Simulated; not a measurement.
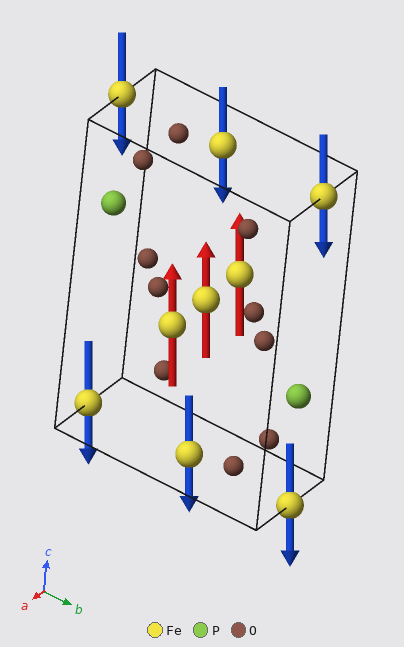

The crystal in a spheres-only representation, seen slightly off an axis. Lines trace the edges of the cell (the run's own, in a reduced setting). Arrows are the site magnetic moments above 0.25 μB (those induced on non-metal atoms are left out); longer means larger, and red and blue are up and down (without spin-orbit coupling the axis itself is arbitrary).

This is the lowest state found for Fe2PO5. Method used: unnamed code, DFT, PAW plane waves, PBE+U. It ran with plane-wave cutoff 420 eV, k-points about 0.33 Å⁻¹ apart, Fermi-Dirac smearing of 0.011 eV, U_eff = 6.43 eV on Fe d, collinear spins.

**Describe the spin arrangement.**

Antiferromagnetic (within this cell). Site moments: 2 Fe +3.5 to +4.0 μB and 2 Fe −3.5 to −4.0 μB. The net spin moment of the whole cell is 0.0 μB.

Origin: a measured structure from the Crystallography Open Database, scaled to 104.4 % of the listed volume; unrelaxed. A calculation with the program used it as input.

At this level of theory the cell isn't at rest (force components up to 0.7 eV/Å), so its distances can differ from those at equilibrium, the more so the softer the solid, and its magnetic state may change on relaxation.

Time and hardware: the run behind this (16 atoms in its input) needed 9.1 min of wall time on 2 threads (processor not recorded). The program was a development build.
